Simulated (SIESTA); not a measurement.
**Energy of HfO$_{2}$ along an even scaling of the cell**

System: HfO$_{2}$ (Fm-3m, 3 atoms in the cell).
Method: Kohn-Sham DFT of a periodic cell, PBE, PseudoDojo 0.4 standard, converted to PSML, no spin polarisation (SIESTA 5.4.2).

The 7 runs differ only in the geometry, by an even scaling of the cell at fixed fractional positions. The structure derives from an entry of the Crystallography Open Database.

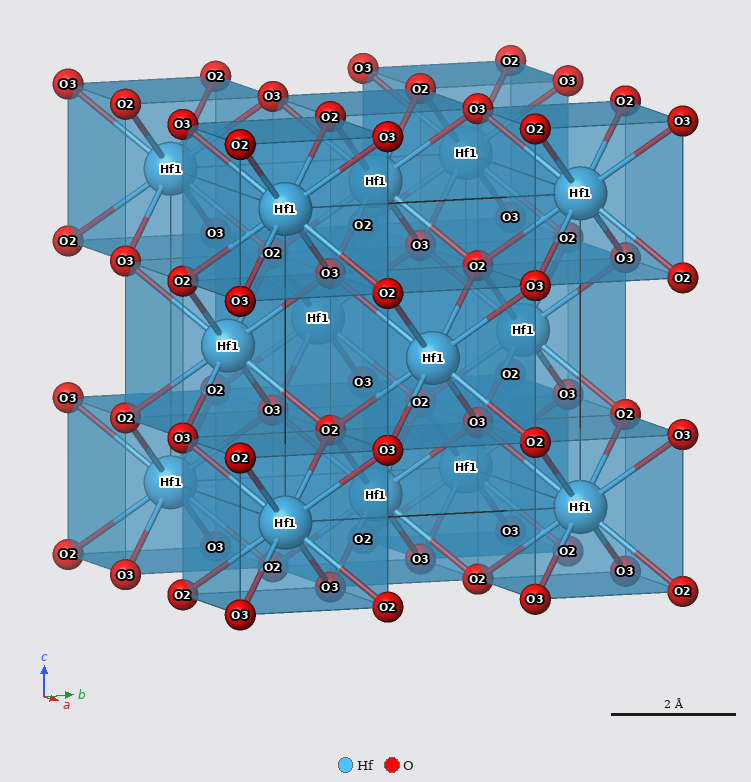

Figure 1. The structure of run 4 (polyhedral view of the cell 4 times as large as that of the calculation, set on its symmetry axes, seen slightly off an axis; polyhedra are completed across the faces of the cell; atoms are numbered from 1 in the order of the input). An atom can appear more than once, as a periodic image.

**Input file of run 4**
```
SystemName                      HfO2
SystemLabel                     HfO2
NumberOfSpecies                 2
NumberOfAtoms                   3
%block ChemicalSpeciesLabel
  1  72 Hf
  2   8 O
%endblock ChemicalSpeciesLabel
%include structure.fdf

%block kgrid.MonkhorstPack
    9   0   0  0.0
    0   9   0  0.0
    0   0   9  0.0
%endblock kgrid.MonkhorstPack
XC.Functional                   GGA
XC.Authors                      PBE
PAO.BasisSize                   DZP
PAO.EnergyShift                 0.003 Ry
Mesh.Cutoff                     800 Ry
OccupationFunction              FD
ElectronicTemperature           0.05 eV
MaxSCFIterations                120
SCF.MustConverge                false
SCF.Mixer.Method                Pulay
SCF.Mixer.Weight                0.25
SCF.Mixer.History               8
SCF.DM.Tolerance                5.0e-05
SCF.H.Tolerance                 1.0e-03 eV
WriteForces                     true
Charge.Mulliken                 end
%block PAO.Basis
  Hf 5
  n=5 0 2
    3.241 0.000
  n=6 0 2
    8.163 0.000
  n=5 1 2
    3.929 0.000
  n=6 1 1
    8.163
  n=5 2 2
    7.906 0.000
%endblock PAO.Basis
```

**File structure.fdf of run 4**
```
LatticeConstant                 1.0 Ang
%block LatticeVectors
     0.0000000000     2.5575000000     2.5575000000
     2.5575000000     0.0000000000     2.5575000000
     2.5575000000     2.5575000000     0.0000000000
%endblock LatticeVectors
AtomicCoordinatesFormat         Fractional
%block AtomicCoordinatesAndAtomicSpecies
     0.0000000000     0.0000000000     0.0000000000  1  Hf
     0.7500000000     0.7500000000     0.7500000000  2  O
     0.2500000000     0.2500000000     0.2500000000  2  O
%endblock AtomicCoordinatesAndAtomicSpecies
```

Command:
```bash
siesta < HfO2.fdf > HfO2.out 2>&1
```

Lattice vectors (Å) and fractional positions of run 4:
```
   0.000000    2.557500    2.557500
   2.557500    0.000000    2.557500
   2.557500    2.557500    0.000000
Hf  0.000000  0.000000  0.000000
O   0.750000  0.750000  0.750000
O   0.250000  0.250000  0.250000
```

Run 3 differs from it as follows:
```diff
-     0.0000000000     2.5575000000     2.5575000000
-     2.5575000000     0.0000000000     2.5575000000
-     2.5575000000     2.5575000000     0.0000000000
+     0.0000000000     2.5403350533     2.5403350533
+     2.5403350533     0.0000000000     2.5403350533
+     2.5403350533     2.5403350533     0.0000000000
```

**Results, with one run withheld**

```csv
run,volume per atom (Å³),"free energy per atom, from the lowest run given (meV)",pressure (GPa),gap on the mesh (eV)
1,10.483,34.93,17.16,3.84
2,10.706,15.37,11.03,3.79
3,10.929,?,?,?
4,11.152,0.00,0.16,3.70
5,11.375,2.93,−4.19,3.65
6,11.598,11.76,−8.42,3.60
7,11.821,26.19,−12.24,3.54
```

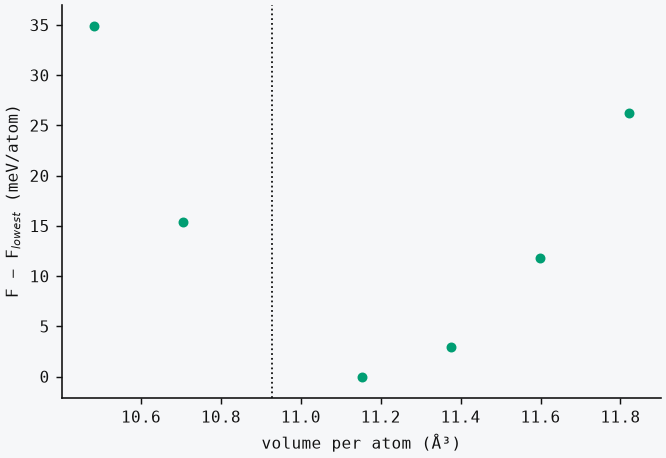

Figure 2. Free energy per atom of the runs given; the dotted line marks run 3.

Estimate the energy of run 3 from the others.

A cubic polynomial in V^(−2/3) (the Birch–Murnaghan form), fitted to the 6 runs given, misses them by at most 0.06 meV per atom. With x = V^(−2/3) − 0.20009 Å⁻², it reads F = 0.047123 − 68.808 x + 4.7046e+05 x² + 20913 x³ (meV per atom). At run 3 it gives 3.98 meV per atom, and the run itself gives 3.95. The slope of the fit gives a pressure −dF/dV of 5.40 GPa there, and the run prints 5.51 GPa. The two needn't agree exactly: the fit is approximate, and the printed stress carries an error of its own. The fit has its minimum at 11.167 Å³ per atom, where V d²F/dV² gives 240 GPa: the bulk modulus at this level, since symmetry fixes the shape and the positions. The gap on the mesh goes, without turning, from 3.84 eV in run 1 to 3.54 eV in run 7; run 3 has 3.75 eV. These are gaps of this functional on this mesh, which can miss the band edges; they aren't the measured gap.

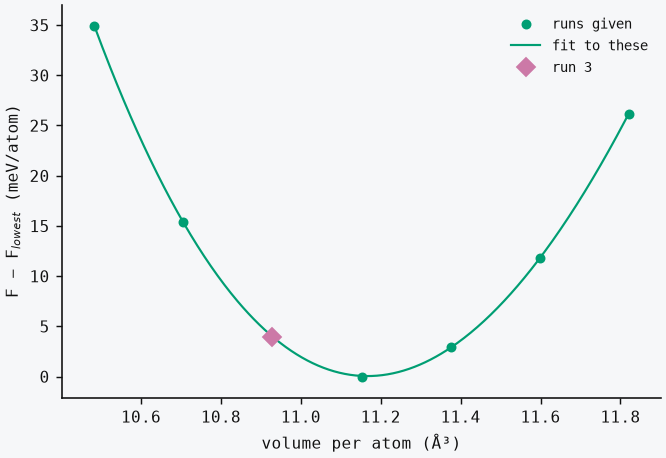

Figure 3. The fit and the withheld run.

**Some lines of the output (run 3)**
```
[...]
outcell: Cell volume (Ang**3)        :     32.7871
stepf: Fermi-Dirac step function
siesta: Etot    =     -2432.389678
siesta: FreeEng =     -2432.389678
        iscf     Eharris(eV)        E_KS(eV)     FreeEng(eV)     dDmax    Ef(eV) dHmax(eV)
siesta: E_KS(eV) =            -2440.0488
siesta: E_KS - E_eggbox =     -2440.0488
siesta: Etot    =     -2440.048843
siesta: FreeEng =     -2440.048843
siesta:         Fermi =      -3.940731
siesta: Cell volume =         32.787099 Ang**3
    Orbital volume contribution        =           2.128464 eV
```

Notes: Points of doubt noted for this run: mulliken charges mean little with such far-reaching orbitals. Spin–orbit coupling is left out, which matters for Hf. With a small basis of atomic orbitals these values can differ much from converged plane-wave results.

Cost: 7 timed runs behind this (PBE single point; inputs of 3 atoms) needed 49 to 60 s of wall time each (median 56 s), on one thread of Arm Neoverse V2. The hosts were shared, so the times are rough.
